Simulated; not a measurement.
Read the following structure.

```
Al Ga N
1.0
     3.11912    0.00000    0.00000
    -1.55956    2.70124    0.00000
     0.00000    0.00000    5.05252
Al Ga N
1 1 2
Direct
  0.00000 0.00000 0.99951
  0.66667 0.33333 0.49716
  0.66667 0.33333 0.11288
  0.00000 0.00000 0.62685
```

**What would you see if this were drawn?**

Composition: AlGaN2. Space group P3m1 (No. 156), lattice primitive hexagonal. One cell contains 1 Al, 1 Ga, 2 N, 4 atoms in all. The polyhedra are AlN4 tetrahedra and GaN4 tetrahedra; they share corners. The Al atoms are each bonded to four N in a tetrahedral arrangement at 1.88 to 1.89 Å. Ga is linked to four N in a tetrahedral arrangement at 1.92 to 1.94 Å. N takes two kinds of site: 1c with three Al and one Ga in a tetrahedral arrangement (1.89 Å to Al, 1.94 Å to Ga); 1a with three Ga and one Al in a tetrahedral arrangement (1.92 Å to Ga, 1.88 Å to Al). The bonds build a three-dimensional framework.

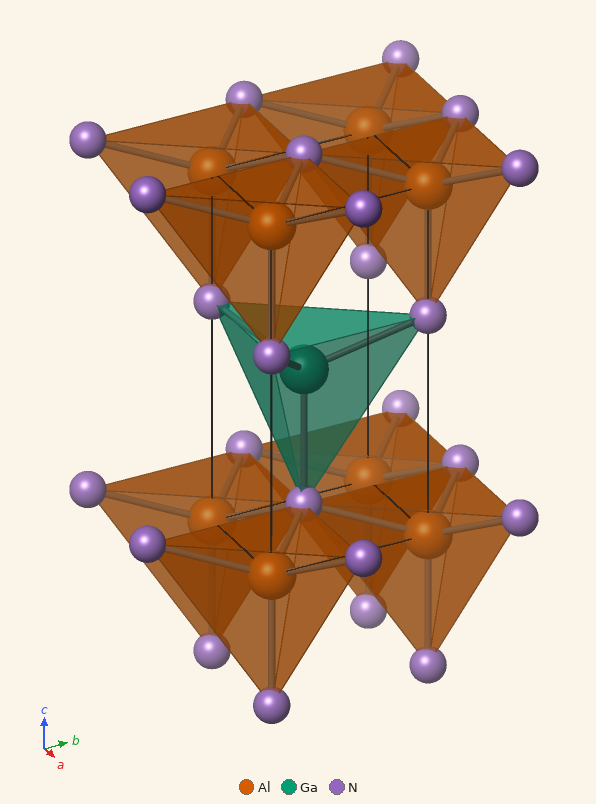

Structure drawing (polyhedral), viewed slightly off an axis. One conventional unit cell is framed, with atoms on its boundary repeated. Some neighbours outside the box are added. Colours: aluminium orange, gallium teal, nitrogen purple.

Provenance: a structure listed in the Materials Project. It is drawn as it came out of a relaxation with DFT LDA, scalar-relativistic, plane waves, PAW.

The LDA cell relaxation behind this (4 atoms in its input) took 4.1 min of wall time on one thread of Intel Xeon at 2.5 GHz (Skylake/Cascade Lake), with a peak memory of 0.55 GiB. The command was `dft run input.yaml --threads 1 --pin off --max-ram 2560MiB --backend cpu --events-out ev --progress --plain --runs-dir out`. The host was shared with other jobs. The program was a development build.
